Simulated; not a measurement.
Take the following structure.

```xyz
24
Lattice="4.3938 0.0000 0.0000 -2.1969 3.8052 0.0000 0.0000 0.0000 43.0787" Properties=species:S:1:pos:R:3 pbc="T T T"
Sb    0.0000    2.5368    2.2535
Ga    0.0000    0.0000    1.3526
Ga    0.0000    2.5368    4.9417
Sb    2.1969    1.2684    5.8385
Ga    2.1969    1.2684    8.5287
Sb    0.0000    2.5368   13.0135
Sb    0.0000    0.0000    9.4260
Ga    0.0000    0.0000   12.1163
Ga    0.0000    2.5368   15.7034
Sb    2.1969    1.2684   16.5996
Ga    2.1969    1.2684   19.2859
Sb    0.0000    0.0000   20.1848
Ga    0.0000    2.5368   40.8253
Sb    0.0000    0.0000   41.7242
Sb    0.0000    2.5368   38.1389
Ga    2.1969    1.2684   37.2428
Sb    2.1969    1.2684   34.5528
Ga    0.0000    2.5368   30.0681
Ga    0.0000    0.0000   33.6557
Sb    0.0000    0.0000   30.9653
Sb    0.0000    2.5368   27.3778
Ga    2.1969    1.2684   26.4811
Sb    2.1969    1.2684   23.7929
Ga    0.0000    0.0000   22.8920
```

> Work out the structure from the coordinates.

The stoichiometry is GaSb. Space group: P6_3mc (No. 186). Lattice: primitive hexagonal. The cell has 24 atoms, namely 12 Ga, 12 Sb. Each Sb is bonded to four Ga in a tetrahedral arrangement at 2.69 to 2.71 Å. The neighbours of Ga are four Sb in a tetrahedral arrangement at 2.69 to 2.71 Å. The bonds build a three-dimensional framework.

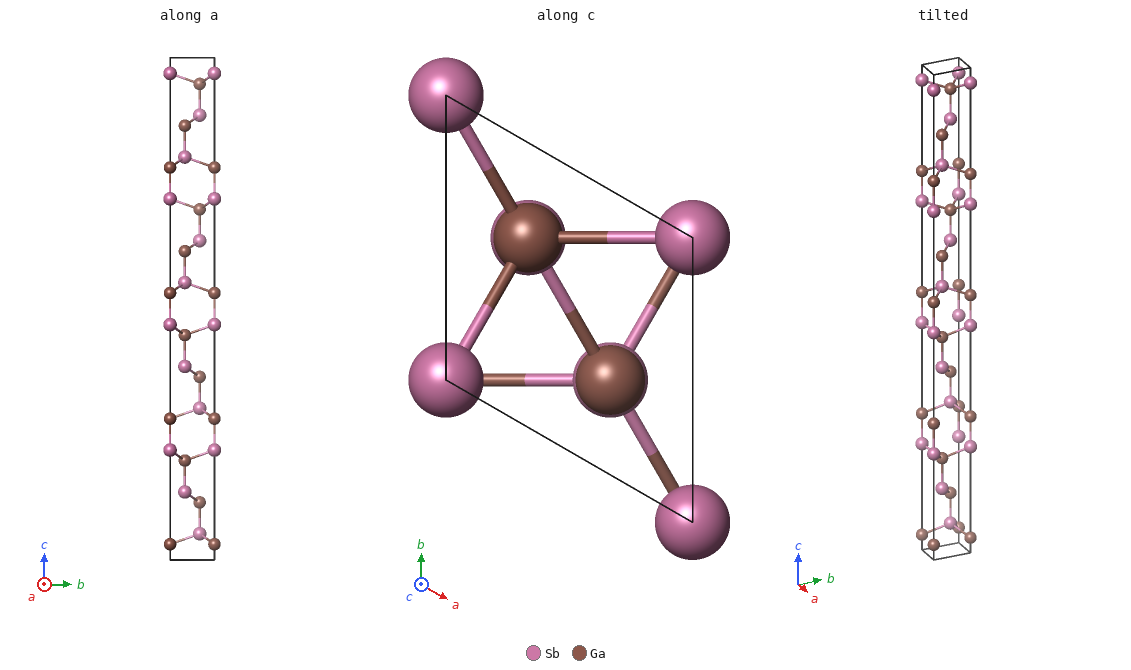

Drawn in the ball-and-stick manner and seen along the a axis, along the c axis and slightly off an axis. The frame is the conventional unit cell; atoms at its boundary are shown with their periodic copies. Colours: gallium brown, antimony pink.

Provenance: a structure based on an entry of the Crystallography Open Database. Earlier steps of the study may have refined or changed the cell and positions. It was set up as input for a calculation with the program.

Run time: the PBE single point behind this (24 atoms in its input) lasted 2.5 s of wall time on 2 threads of AMD EPYC 9R45 (Zen 5), with a peak memory of 0.28 GiB. The command was `dft run input.yaml --threads 2 --pin off --max-ram 5120MiB --backend cpu --events-out ev --progress --plain --runs-dir out`. The host was shared with other jobs. The program was a development build.
